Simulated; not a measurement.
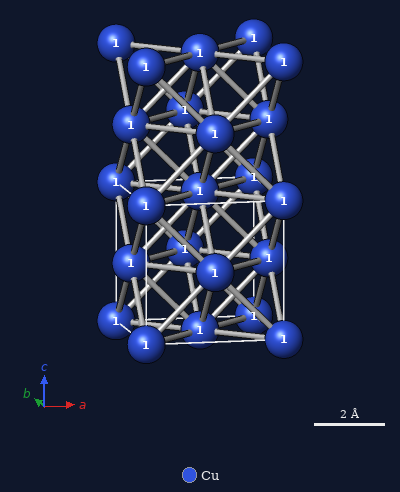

Fig. 1: The starting structure (ball-and-stick view of the cell 4 times as large as that of the calculation, set on its symmetry axes, repeated 1 × 1 × 2, seen slightly off an axis; atoms are numbered from 1 in the order of the input).

**Run report: Cu, geometry relaxation**

System: Cu (Fm-3m, 1 atom in the cell).
Method: DFT PBE, scalar-relativistic, plane waves, PAW, no spin polarisation.

The structure was made by swapping elements on the sites of another compound; it need not be a known phase. It belongs to a series of runs on one base structure; here: Au -> Cu on all its sites, cell and atoms relaxed. Figures and captions count atoms from 1; the log counts them from 0 in places.

What the program printed
```
Engine: dft, x86_64-unknown-linux-gnu
Pseudopotentials: kind: paw
Pseudopotential: Cu, paw, valence charge 19, recommended cutoff 420 eV (normal), Cu.paw
Functional definition: PBE
  parameter kappa = 0.804
  parameter beta = 0.06672455060314922
  exchange = pbe_x(kappa = kappa, mu = beta*pi^2/3)
  correlation = pbe_c(beta = beta)
Crystal: 1 atoms, lattice volume = 16.918 Å³
Basis set: ecut = 420 eV, 331 PW (Γ), exchange–correlation on 40×40×40 points (8 copies of the dense FFT grid, shifted against one another)
Bands: 14, of which v1, the nominal top of the filled ones, is band 10 counted from 1 (9 counted from 0)
Symmetry: 48 space group operations
Space group: Fm-3m (ITA 225), of the structure as read, at distance tolerance 2.6e-5 Å
k-points: 29 of 512
Non-local potential: Cu, projectors of the file, l = 0: 3, l = 1: 2, l = 2: 3, l = 3: 1
PAW form: soft (Blöchl's): semilocal exchange-correlation on the pseudo side does not see the compensation charge
PAW one-centre angular grid: Cu, 590 points (default); XC on 64 Gauss nodes
Initial density: superposition of atomic densities (neutral atoms: chi_scale 0, normalization atom), corrected by the library's trained network
Initial wavefunctions: pseudopotential atomic-orbital guess
Functional: x = pbe(κ = 0.804, μ = 0.2195149727645171), c = pbe(β = 0.06672455060314922)
SCF iter   1: F=—  HF=-6624.712041 eV  |F-HF|=—  |Δ(HF+E_count)|=         —  Δρ=2.15e-3  dr2=4.05e-4  ethr=1.77e-3  ⟨swp⟩=5.6  Hψ=1981  notcnv=0
preconditioner: auto → none  [metal: Δε(μ)=0.109 eV  Ē_g=13.290 eV  σ=0.100 eV  W_gap=0.50  n_scr=8 (ndim 8)  ℏωp=29.9 eV  f_vac=0.000  D(μ)=0.55/eV (n_scr^D=0)  sad-step TF]
SCF iter   2: F=—  HF=-6624.712011 eV  |F-HF|=—  |Δ(HF+E_count)|=   2.99e-5  Δρ=9.15e-4  dr2=7.35e-5  ethr=2.13e-6  ⟨swp⟩=2.2  Hψ=793  notcnv=0
SCF iter   3: F=—  HF=-6624.711993 eV  |F-HF|=—  |Δ(HF+E_count)|=   1.75e-5  Δρ=2.64e-4  dr2=6.24e-6  ethr=3.87e-7  ⟨swp⟩=1.1  Hψ=398  notcnv=0
SCF iter   4: F=—  HF=-6624.711992 eV  |F-HF|=—  |Δ(HF+E_count)|=   9.16e-7  Δρ=9.81e-6  dr2=2.23e-9  ethr=3.29e-8  ⟨swp⟩=2.3  Hψ=549  notcnv=0
iter 5 did not close the SCF: its close was put off for the readings that it lacked (scf_convergence_deferred on its scf_iter line)
SCF iter   5: F=-6624.711992 eV  HF=-6624.711992 eV  |F-HF|=4.95e-10  |Δ(HF+E_count)|=   5.78e-8  Δρ=3.07e-6  dr2=4.38e-10  ethr=1.18e-11  ⟨swp⟩=2.0  Hψ=676  notcnv=0
SCF iter   6: F=-6624.711992 eV  HF=-6624.711992 eV  |F-HF|=0.00e0  |Δ(HF+E_count)|=  7.79e-10  Δρ=3.29e-7  dr2=6.14e-12  ethr=2.31e-12  ⟨swp⟩=1.9  Hψ=1319  notcnv=0
SCF 1 converged in 6 iterations: F = -6624.711992 eV  dr2 = 6.14e-12
  greatest PAW one-centre occupation: 1.000 electrons in one spin orbital (limit 2), on the Cu atom at site 0 (counted from 0), in its partial waves of l = 0
relax step   1: F+E_penalty+E_count = -6624.71199238 eV  Δ(F+E_penalty+E_count) = +0.000e0 eV  max|allowed force component| = 0.000e0 eV/Å  Δτ_max = 0.0000 Å  P = -19.762 GPa  Ω = 16.918 Å³  (6 SCF iters, dr2 threshold 1.00e-7 eV, accepted)
Crystal: 1 atoms, lattice volume = 14.562 Å³
Basis set: ecut = 420 eV, 283 PW (Γ), exchange–correlation on 40×40×40 points (8 copies of the dense FFT grid, shifted against one another)
Initial density: handed on by an earlier stage of this run
Initial wavefunctions: those handed on with the density
iter 1 solved again at ethr=1.31e-3 eV; its pass at ethr=3.10e-3 eV (dr2=2.49e-1 eV) is discarded
SCF iter   1: F=—  HF=-6625.035484 eV  |F-HF|=—  |Δ(HF+E_count)|=         —  Δρ=5.14e-2  dr2=2.50e-1  ethr=1.31e-3  ⟨swp⟩=1.0  Hψ=2716  notcnv=0
preconditioner: auto → none  [insulator: Δε(μ)=0.284 eV  Ē_g=14.450 eV  σ=0.100 eV  W_gap=0.85  n_scr=8 (ndim 8)  ℏωp=32.3 eV  f_vac=0.000  D(μ)=0.62/eV (n_scr^D=0)  ε∞_Penn≈6.0]
SCF iter   2: F=—  HF=-6624.989409 eV  |F-HF|=—  |Δ(HF+E_count)|=   4.61e-2  Δρ=6.04e-3  dr2=4.93e-3  ethr=1.31e-3  ⟨swp⟩=2.8  Hψ=665  notcnv=0
SCF iter   3: F=—  HF=-6624.987938 eV  |F-HF|=—  |Δ(HF+E_count)|=   1.47e-3  Δρ=2.99e-3  dr2=1.07e-3  ethr=2.59e-5  ⟨swp⟩=1.8  Hψ=663  notcnv=0
SCF iter   4: F=—  HF=-6624.987773 eV  |F-HF|=—  |Δ(HF+E_count)|=   1.65e-4  Δρ=2.48e-4  dr2=3.43e-6  ethr=5.65e-6  ⟨swp⟩=1.2  Hψ=429  notcnv=0
SCF iter   5: F=—  HF=-6624.987774 eV  |F-HF|=—  |Δ(HF+E_count)|=   8.51e-7  Δρ=1.22e-5  dr2=1.39e-8  ethr=1.80e-8  ⟨swp⟩=2.1  Hψ=567  notcnv=0
SCF iter   6: F=-6624.987774 eV  HF=-6624.987774 eV  |F-HF|=4.55e-11  |Δ(HF+E_count)|=  6.17e-10  Δρ=1.02e-6  dr2=2.55e-11  ethr=7.34e-11  ⟨swp⟩=1.7  Hψ=1226  notcnv=0
SCF 2 converged in 6 iterations: F = -6624.987774 eV  dr2 = 2.55e-11
relax step   2: F+E_penalty+E_count = -6624.98777398 eV  Δ(F+E_penalty+E_count) = -2.758e-1 eV  max|allowed force component| = 0.000e0 eV/Å  Δτ_max = 0.0000 Å  P = -16.469 GPa  Ω = 14.562 Å³  energy of the carried Pulay correction = +1.079e-3 eV  (6 SCF iters, dr2 threshold 1.00e-7 eV, accepted)
Crystal: 1 atoms, lattice volume = 12.436 Å³
Basis set: ecut = 420 eV, 259 PW (Γ), exchange–correlation on 40×40×40 points (8 copies of the dense FFT grid, shifted against one another)
iter 1 solved again at ethr=1.29e-3 eV; its pass at ethr=3.10e-3 eV (dr2=2.46e-1 eV) is discarded
SCF iter   1: F=—  HF=-6625.192046 eV  |F-HF|=—  |Δ(HF+E_count)|=         —  Δρ=5.59e-2  dr2=2.47e-1  ethr=1.29e-3  ⟨swp⟩=1.0  Hψ=2743  notcnv=0
preconditioner: auto → none  [insulator: Δε(μ)=0.178 eV  Ē_g=16.144 eV  σ=0.100 eV  W_gap=0.77  n_scr=0 (ndim 8)  ℏωp=34.9 eV  f_vac=0.000  D(μ)=0.85/eV (n_scr^D=14)  ε∞_Penn≈5.7]
SCF iter   2: F=—  HF=-6625.143236 eV  |F-HF|=—  |Δ(HF+E_count)|=   4.88e-2  Δρ=5.71e-3  dr2=3.54e-3  ethr=1.29e-3  ⟨swp⟩=2.7  Hψ=648  notcnv=0
SCF iter   3: F=—  HF=-6625.141655 eV  |F-HF|=—  |Δ(HF+E_count)|=   1.58e-3  Δρ=3.05e-3  dr2=9.22e-4  ethr=1.86e-5  ⟨swp⟩=2.6  Hψ=726  notcnv=0
SCF iter   4: F=—  HF=-6625.141482 eV  |F-HF|=—  |Δ(HF+E_count)|=   1.73e-4  Δρ=3.14e-4  dr2=4.00e-6  ethr=4.86e-6  ⟨swp⟩=1.8  Hψ=524  notcnv=0
SCF iter   5: F=—  HF=-6625.141486 eV  |F-HF|=—  |Δ(HF+E_count)|=   4.44e-6  Δρ=3.96e-5  dr2=1.00e-7  ethr=2.11e-8  ⟨swp⟩=2.0  Hψ=567  notcnv=0
SCF iter   6: F=-6625.141486 eV  HF=-6625.141486 eV  |F-HF|=2.96e-10  |Δ(HF+E_count)|=   1.86e-8  Δρ=2.31e-6  dr2=2.57e-10  ethr=5.26e-10  ⟨swp⟩=4.2  Hψ=1673  notcnv=0
SCF 3 converged in 6 iterations: F = -6625.141486 eV  dr2 = 2.57e-10
relax step   3: F+E_penalty+E_count = -6625.14148634 eV  Δ(F+E_penalty+E_count) = -1.537e-1 eV  max|allowed force component| = 0.000e0 eV/Å  Δτ_max = 0.0000 Å  P = -4.302 GPa  Ω = 12.436 Å³  energy of the carried Pulay correction = +2.203e-3 eV  (6 SCF iters, dr2 threshold 1.00e-7 eV, accepted)
Crystal: 1 atoms, lattice volume = 11.827 Å³
iter 1 solved again at ethr=1.35e-4 eV; its pass at ethr=3.10e-3 eV (dr2=2.56e-2 eV) is discarded
SCF iter   1: F=—  HF=-6625.151607 eV  |F-HF|=—  |Δ(HF+E_count)|=         —  Δρ=1.85e-2  dr2=2.58e-2  ethr=1.35e-4  ⟨swp⟩=1.0  Hψ=2682  notcnv=0
preconditioner: auto → none  [insulator: Δε(μ)=0.214 eV  Ē_g=16.937 eV  σ=0.100 eV  W_gap=0.82  n_scr=0 (ndim 8)  ℏωp=35.8 eV  f_vac=0.000  D(μ)=0.71/eV (n_scr^D=8)  ε∞_Penn≈5.5]
SCF iter   2: F=—  HF=-6625.146296 eV  |F-HF|=—  |Δ(HF+E_count)|=   5.31e-3  Δρ=1.51e-3  dr2=2.06e-4  ethr=1.35e-4  ⟨swp⟩=2.8  Hψ=661  notcnv=0
SCF iter   3: F=—  HF=-6625.146114 eV  |F-HF|=—  |Δ(HF+E_count)|=   1.82e-4  Δρ=1.00e-3  dr2=9.77e-5  ethr=1.09e-6  ⟨swp⟩=2.0  Hψ=626  notcnv=0
SCF iter   4: F=—  HF=-6625.146079 eV  |F-HF|=—  |Δ(HF+E_count)|=   3.52e-5  Δρ=1.30e-4  dr2=5.43e-7  ethr=5.14e-7  ⟨swp⟩=2.1  Hψ=561  notcnv=0
iter 5 did not close the SCF: its close was put off for the readings that it lacked (scf_convergence_deferred on its scf_iter line)
SCF iter   5: F=-6625.146080 eV  HF=-6625.146080 eV  |F-HF|=5.99e-9  |Δ(HF+E_count)|=   1.40e-6  Δρ=1.04e-5  dr2=4.93e-9  ethr=2.86e-9  ⟨swp⟩=2.0  Hψ=660  notcnv=0
SCF iter   6: F=-6625.146080 eV  HF=-6625.146080 eV  |F-HF|=3.64e-12  |Δ(HF+E_count)|=   1.11e-9  Δρ=5.00e-7  dr2=6.53e-12  ethr=2.59e-11  ⟨swp⟩=1.6  Hψ=1214  notcnv=0
SCF 4 converged in 6 iterations: F = -6625.146080 eV  dr2 = 6.53e-12
relax step   4: F+E_penalty+E_count = -6625.14608017 eV  Δ(F+E_penalty+E_count) = -4.594e-3 eV  max|allowed force component| = 0.000e0 eV/Å  Δτ_max = 0.0000 Å  P = +2.411 GPa  Ω = 11.827 Å³  energy of the carried Pulay correction = +2.556e-3 eV  (6 SCF iters, dr2 threshold 1.00e-7 eV, accepted)
Crystal: 1 atoms, lattice volume = 12.023 Å³
iter 1 solved again at ethr=1.47e-5 eV; its pass at ethr=3.10e-3 eV (dr2=2.80e-3 eV) is discarded
SCF iter   1: F=—  HF=-6625.148067 eV  |F-HF|=—  |Δ(HF+E_count)|=         —  Δρ=6.10e-3  dr2=2.88e-3  ethr=1.47e-5  ⟨swp⟩=1.0  Hψ=2349  notcnv=0
preconditioner: auto → none  [insulator: Δε(μ)=0.282 eV  Ē_g=16.886 eV  σ=0.100 eV  W_gap=0.85  n_scr=0 (ndim 8)  ℏωp=35.5 eV  f_vac=0.000  D(μ)=0.62/eV (n_scr^D=8)  ε∞_Penn≈5.4]
SCF iter   2: F=—  HF=-6625.147475 eV  |F-HF|=—  |Δ(HF+E_count)|=   5.92e-4  Δρ=4.88e-4  dr2=1.86e-5  ethr=1.47e-5  ⟨swp⟩=2.1  Hψ=540  notcnv=0
SCF iter   3: F=—  HF=-6625.147434 eV  |F-HF|=—  |Δ(HF+E_count)|=   4.10e-5  Δρ=3.36e-4  dr2=1.15e-5  ethr=9.79e-8  ⟨swp⟩=2.6  Hψ=669  notcnv=0
SCF iter   4: F=—  HF=-6625.147432 eV  |F-HF|=—  |Δ(HF+E_count)|=   2.55e-6  Δρ=4.84e-5  dr2=7.01e-8  ethr=6.03e-8  ⟨swp⟩=2.4  Hψ=571  notcnv=0
iter 5 did not close the SCF: its close was put off for the readings that it lacked (scf_convergence_deferred on its scf_iter line)
SCF iter   5: F=-6625.147432 eV  HF=-6625.147432 eV  |F-HF|=4.11e-10  |Δ(HF+E_count)|=   2.04e-7  Δρ=2.37e-6  dr2=5.39e-10  ethr=3.69e-10  ⟨swp⟩=2.0  Hψ=684  notcnv=0
SCF iter   6: F=-6625.147432 eV  HF=-6625.147432 eV  |F-HF|=9.09e-13  |Δ(HF+E_count)|=  2.55e-11  Δρ=2.35e-7  dr2=3.43e-12  ethr=2.84e-12  ⟨swp⟩=1.0  Hψ=1086  notcnv=0
SCF 5 converged in 6 iterations: F = -6625.147432 eV  dr2 = 3.43e-12
relax step   5: F+E_penalty+E_count = -6625.14743208 eV  Δ(F+E_penalty+E_count) = -1.352e-3 eV  max|allowed force component| = 0.000e0 eV/Å  Δτ_max = 0.0000 Å  P = +0.021 GPa  Ω = 12.023 Å³  energy of the carried Pulay correction = +2.440e-3 eV  (6 SCF iters, dr2 threshold 1.00e-7 eV, accepted)
Basis set: ecut = 420 eV, 259 PW (Γ), exchange–correlation on 36×36×36 points (8 copies of the dense FFT grid, shifted against one another)
Initial wavefunctions: pseudopotential atomic-orbital guess (no wavefunctions were taken with the density)
iter 1 solved again at ethr=7.66e-8 eV; its pass at ethr=3.10e-3 eV (dr2=1.45e-5 eV) is discarded
SCF iter   1: F=—  HF=-6625.144480 eV  |F-HF|=—  |Δ(HF+E_count)|=         —  Δρ=6.99e-4  dr2=1.48e-5  ethr=7.66e-8  ⟨swp⟩=3.0  Hψ=3154  notcnv=0
preconditioner: auto → none  [insulator: Δε(μ)=0.268 eV  Ē_g=16.850 eV  σ=0.100 eV  W_gap=0.85  n_scr=0 (ndim 8)  ℏωp=35.5 eV  f_vac=0.000  D(μ)=0.62/eV (n_scr^D=8)  ε∞_Penn≈5.4]
SCF iter   2: F=—  HF=-6625.144486 eV  |F-HF|=—  |Δ(HF+E_count)|=   6.79e-6  Δρ=5.48e-4  dr2=1.57e-5  ethr=7.66e-8  ⟨swp⟩=2.0  Hψ=655  notcnv=0
SCF iter   3: F=—  HF=-6625.144493 eV  |F-HF|=—  |Δ(HF+E_count)|=   6.40e-6  Δρ=2.36e-4  dr2=3.52e-6  ethr=7.66e-8  ⟨swp⟩=2.1  Hψ=545  notcnv=0
SCF iter   4: F=—  HF=-6625.144494 eV  |F-HF|=—  |Δ(HF+E_count)|=   1.39e-6  Δρ=2.88e-5  dr2=3.01e-8  ethr=1.85e-8  ⟨swp⟩=2.0  Hψ=549  notcnv=0
SCF iter   5: F=—  HF=-6625.144491 eV  |F-HF|=—  |Δ(HF+E_count)|=   2.79e-6  Δρ=6.91e-7  dr2=2.69e-11  ethr=1.58e-10  ⟨swp⟩=2.5  Hψ=659  notcnv=0
SCF iter   6: F=-6625.144491 eV  HF=-6625.144491 eV  |F-HF|=9.09e-13  |Δ(HF+E_count)|=  2.27e-11  Δρ=3.71e-8  dr2=6.43e-14  ethr=1.00e-12  ⟨swp⟩=2.3  Hψ=1236  notcnv=0
SCF 6 converged in 6 iterations: F = -6625.144491 eV  dr2 = 6.43e-14
relax step   6: F+E_penalty+E_count = -6625.14449134 eV  Δ(F+E_penalty+E_count) = +2.941e-3 eV  max|allowed force component| = 0.000e0 eV/Å  Δτ_max = 0.0000 Å  P = +0.018 GPa  Ω = 12.023 Å³  stress off target by 1.81e-2 GPa  SCF on the basis re-selected at this cell (its energy is not comparable with the rows above)  (6 SCF iters)
```

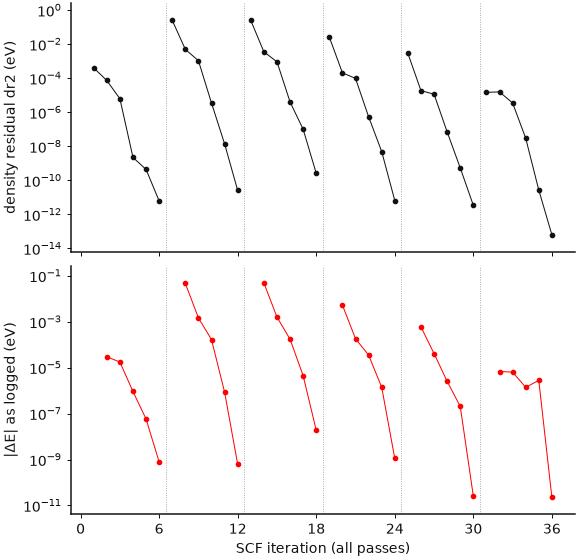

Fig. 2: Convergence of the self-consistent field: density residual dr2 and size of the energy change against the SCF iteration. The dotted lines part the SCF passes of the relaxation: geometry steps, rejected trials and re-solves on a re-selected basis. The 6 passes take 6 iterations each, 36 in all.

```
basis re-selected at this cell: Δ(F+E_penalty+E_count) = +2.941e-3 eV, ΔP = -0.003 GPa vs the last step (what re-selecting the basis moved, of the pressure what is left beyond the Pulay correction that the steps carried, after the strain that the cell walked since its last selection, with what the two solves' SCF thresholds leave and, on support functions, any second-order correction that the steps lacked; it is no measure of the basis error at this ecutwfc). The dense FFT grid was sized anew with the basis: this SCF ran on 18×18×18 points, the steps before it on 20×20×20, so part of this shift can come from that change (see relax.cell in the input reference). This SCF's stress stands 1.81e-2 GPa from its target on what of the cell is left free (relax.cell.stress_tol is 5.00e-1 GPa) and its largest allowed force component is 0.00e0 eV/Å (relax.f_tol is 5.00e-2 eV/Å): within both
SCF converged after 6 iterations
Free energy (F): -6625.144491 eV
Harris-Foulkes:  -6625.144491 eV  (|F-HF|=9.09e-13)
Internal energy: -6625.141367 eV  (E = F + TS)
E sigma→0 (E₀):  -6625.142929 eV
Entropy (-TS):   -0.003124 eV (-3.124 meV/atom)
Fermi energy:    16.326243 eV
--- Per-component energies (eV) ---
  E_band       = -365.405809
  E_kinetic    = 299.771770
  E_local      = -4083.493213  (includes V_loc(G=0)·N_el)
  E_nonlocal   = 390.068566
  E_hartree    = 1797.946988
  E_xc         = -89.430059
  E_vxc        = -115.398384  (∫ρ·V_xc dr)
  E_paw        = -1663.099972  (= ΣΔE_a)
  E_vpaw       = -452.248768  (= ΣTr[D̂ρ^β])
  E_aug_tail   = 0.000257  (compensation charges beyond the density's cutoff)
  E_ewald      = -3276.905704
  E_smearing   = -0.003124  (= −TS)
  E_closure    = -0.000000  (closes the sum)
  Σ components = -6625.144491   (vs F -6625.144491, Δ=0.00e0)
--- Forces (eV/Å), atoms counted from 1 ---
  atom   1  Cu    -0.00000000    -0.00000000    -0.00000000
  max |Σ_I F_I| component: 2.05e-32 eV/Å
--- Stress (GPa, compression-positive) ---
        0.018065      -0.000000       0.000000
       -0.000000       0.018065       0.000000
        0.000000       0.000000       0.018065
  P = ⅓ Tr σ = 0.0181 GPa (0.181 kbar)
--- Band table (eV; the first three rows and the last of 29) ---
  k-point 0: bands = ["-96.1309", "-53.4476", "-53.4476", "-53.4476", "7.1133", "13.4500", "13.4500", "13.4500", "14.2611", "14.2611", "38.8497", "41.2142", "41.2142", "41.2142"]
  k-point 1: bands = ["-96.1290", "-53.4623", "-53.4498", "-53.4498", "7.6703", "13.3419", "13.5422", "13.5422", "14.2327", "14.2327", "34.9514", "39.3980", "40.0243", "40.0243"]
  k-point 2: bands = ["-96.1246", "-53.4977", "-53.4552", "-53.4552", "9.2155", "13.1968", "13.6039", "13.6039", "14.3433", "14.3433", "28.6544", "38.6875", "38.8116", "38.8116"]
  k-point 28: bands = ["-96.1141", "-53.5145", "-53.5145", "-53.4866", "12.3503", "12.9454", "12.9454", "14.2191", "14.9638", "22.5024", "22.5024", "24.6057", "24.9745", "44.2832"]
--- Relaxed structure (5 steps of the walk, 5 accepted, 1 SCFs on fresh bases) ---
  F+E_penalty+E_count = -6625.14449134 eV   max|allowed force component| = 0.000e0 eV/Å   (the final SCF, on the basis selected at the relaxed cell)
  cell:  # Å, volume = 12.0230 Å³
    - [1.7192899878008473e-33, 1.8182824270726452, 1.8182824270726452]
    - [1.8182824270726454, 9.048266091403818e-34, 1.8182824270726452]
    - [1.8182824270726454, 1.8182824270726452, 4.59379634840743e-34]
  atoms:
    - { symbol: Cu, position: [0.0, 0.0, 0.0] }
```

Trajectory as extended XYZ (Å, eV, eV/Å), 6 frames, from step=1 to step=6
```
1
Lattice="0.0000 2.0375 2.0375 2.0375 0.0000 2.0375 2.0375 2.0375 0.0000" Properties=species:S:1:pos:R:3:forces:R:3 step=1 energy=-6624.71199 pressure_GPa=-19.76
Cu    0.0000    0.0000    0.0000    0.0000   0.0000   0.0000
1
Lattice="0.0000 1.9382 1.9382 1.9382 0.0000 1.9382 1.9382 1.9382 0.0000" Properties=species:S:1:pos:R:3:forces:R:3 step=2 energy=-6624.98777 pressure_GPa=-16.47
Cu    0.0000    0.0000    0.0000    0.0000   0.0000   0.0000
1
Lattice="0.0000 1.8389 1.8389 1.8389 0.0000 1.8389 1.8389 1.8389 0.0000" Properties=species:S:1:pos:R:3:forces:R:3 step=3 energy=-6625.14149 pressure_GPa=-4.30
Cu    0.0000    0.0000    0.0000    0.0000   0.0000   0.0000
1
Lattice="0.0000 1.8083 1.8083 1.8083 0.0000 1.8083 1.8083 1.8083 0.0000" Properties=species:S:1:pos:R:3:forces:R:3 step=4 energy=-6625.14608 pressure_GPa=2.41
Cu    0.0000    0.0000    0.0000    0.0000   0.0000   0.0000
1
Lattice="0.0000 1.8183 1.8183 1.8183 0.0000 1.8183 1.8183 1.8183 0.0000" Properties=species:S:1:pos:R:3:forces:R:3 step=5 energy=-6625.14743 pressure_GPa=0.02
Cu    0.0000    0.0000    0.0000    0.0000   0.0000   0.0000
1
Lattice="0.0000 1.8183 1.8183 1.8183 0.0000 1.8183 1.8183 1.8183 0.0000" Properties=species:S:1:pos:R:3:forces:R:3 step=6 energy=-6625.14449 pressure_GPa=0.02
Cu    0.0000    0.0000    0.0000    0.0000   0.0000   0.0000
```

The run was set up as follows.

Input file
```yaml
crystal:
  lattice:
    - [0.0, 2.0375236776, 2.0375236776]
    - [2.0375236776, 0.0, 2.0375236776]
    - [2.0375236776, 2.0375236776, 0.0]
  atoms:
    - { symbol: Cu, position: [0.0, 0.0, 0.0] }
basis:
  ecutwfc: 420
kpoints:
  mp_grid: { grid: [8, 8, 8] }
hamiltonian:
  xc: pbe
scf:
  occupations: { method: gaussian, width: 0.1 }
output:
  forces: true
  stress: true
  eigenvalues: true
relax:
  adjacent_minimum: "off"
  f_tol: 0.05
  max_steps: 60
  cell: { stress_tol: 0.5 }
```

Launched with:
```bash
dft run input.yaml --threads 1 --pin off --max-ram 2560MiB --backend cpu --events-out ev --progress --plain --runs-dir out
```

Summary

- outcome: converged
- space group (tolerance 0.01 Å): Fm-3m (225)
- electrons treated: 19
- free energy: −6625.1445 eV
- Fermi energy: 16.326 eV
- gap on the k-point mesh: none (metallic)
- pressure: 0.02 GPa
- final volume: 12.02 Å³
- largest force (length of the vector) at the end: under 0.001 eV/Å
- final cell: a = 2.571 Å, b = 2.571 Å, c = 2.571 Å, α = 60.00°, β = 60.00°, γ = 60.00°
- hardware: 1 thread of Intel Xeon (Sapphire Rapids), 64 GiB of memory available, shared host
- wall time: 2.9 s
- peak memory: 0.34 GiB
